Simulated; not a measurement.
```xyz
8
Lattice="4.9867 0.0000 0.0058 0.0000 3.4032 0.0000 -1.1601 0.0000 9.2342" Properties=species:S:1:pos:R:3 pbc="T T T"
Ti    1.2452    0.8508    1.3369
Ti    2.5814    2.5524    7.9031
S     1.5582    0.8508    6.3996
S     2.2683    2.5524    2.8405
S     3.7398    0.8508    0.4461
S     0.0868    2.5524    8.7939
S     3.6105    0.8508    6.4053
S     0.2161    2.5524    2.8347
```

Space group P2₁/m; changed on purpose from its base cell (volume × 1.10, shape and atoms relaxed); computed pressure about −2 GPa in this cell; computed without spin polarisation.

Method: DFT PBE+D3(BJ), scalar-relativistic, plane waves, PAW.

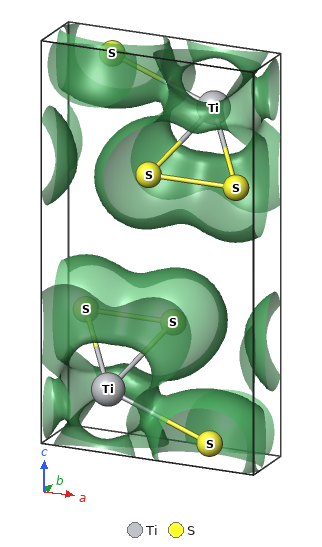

TiS$_{3}$. Isosurface of the valence charge density (pseudo) at 0.2 e/Å³ (green), seen slightly off an axis. Sticks mark near contacts.

In a PAW calculation such maps are meaningful between the atoms, not at the nuclei.

Q: How is the density connected at this value?

A: At this value the density is joined into sheets; it holds about 90 % of the electrons treated as valence (semicore included). It bridges the sampled S–S (2.05 Å), Ti–S (2.46 Å) and Ti–S (2.65 Å) contacts, where the density stays above the isovalue. On the grid the lowest density along these lines, outside the cores, is 0.97 e/Å³ (S–S, 2.05 Å), 0.43 e/Å³ (Ti–S, 2.46 Å) and 0.28 e/Å³ (Ti–S, 2.65 Å).

Q: Metal or insulator at this level of theory?

A: It is gapped, with a Kohn–Sham gap of 0.25 eV at the computed k-points, an upper bound to the gap of this method.

Run time: the PBE+D3(BJ) fixed-volume relaxation behind this (8 atoms in its input) needed 71 s of wall time on 4 threads (processor not recorded). Command: `dft run input.yaml --threads 4 --pin off --max-ram 10240MiB --backend cpu --events-out ev --progress --plain --runs-dir out`. The program was a development build.
